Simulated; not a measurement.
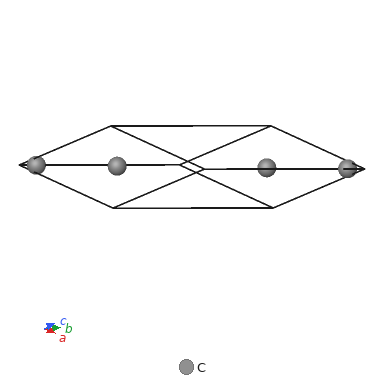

System: C, space group R-3m (No. 166). The picture shows the cell.

Starting cell:
```xyz
4
Lattice="1.2224 0.7058 11.0972 -1.2224 0.7058 11.0972 0.0000 -1.4116 11.0972" Properties=species:S:1:pos:R:3 pbc="T T T"
C     0.0000    0.0000    1.6595
C     0.0000    0.0000   31.6322
C     0.0000    0.0000    9.4371
C     0.0000    0.0000   23.8546
```

Calculation: deformation of a crystal at fixed volume, lengths along the axis scaled against those across it, fractional coordinates fixed, by plane-wave density functional theory with PAW datasets, free energies less that of the undisturbed cell; scalar-relativistic. Level: LDA, no spin polarisation.

wave cutoff 420 eV; k mesh 24×24×24; occupations Gaussian; smearing width 0.15 eV; k shift (0, 0, 0) (mesh steps); start relaxed; path axial; axis direction (0, 0, 1) (Cartesian unit vector).

What does the calculation give for the energy change against relative axial ratio? The relative axial ratio takes the values 0.85, 0.92, 1.00, 1.10, 1.20.

The energy change is 198 meV/atom at relative axial ratio 0.85 and 288 meV/atom at 1.20; the lowest computed point is at relative axial ratio 1.00 (0 meV/atom), and no other minimum shows.

```tsv
axial ratio relative to the start	energy change (meV/atom)
0.85	198
0.92	54
1.00	0
1.10	76
1.20	288
```

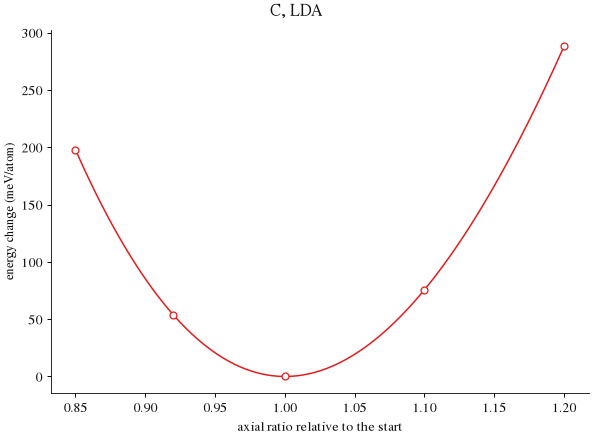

Caveats: the atomic fractions, and in a volume scan the shape, are frozen while scaling, which makes layered, chain and framework solids too stiff.

Cost: 5 of the runs behind this (LDA single point; inputs of 4 atoms) took 43 to 58 s of wall time each (median 43 s), on one thread of Arm Neoverse V2. Launch command: `dft run input.yaml --threads 1 --pin off --max-ram 2560MiB --backend cpu --events-out ev --progress --plain --runs-dir out`. The hosts were shared, so the times are rough. The program was a development build.
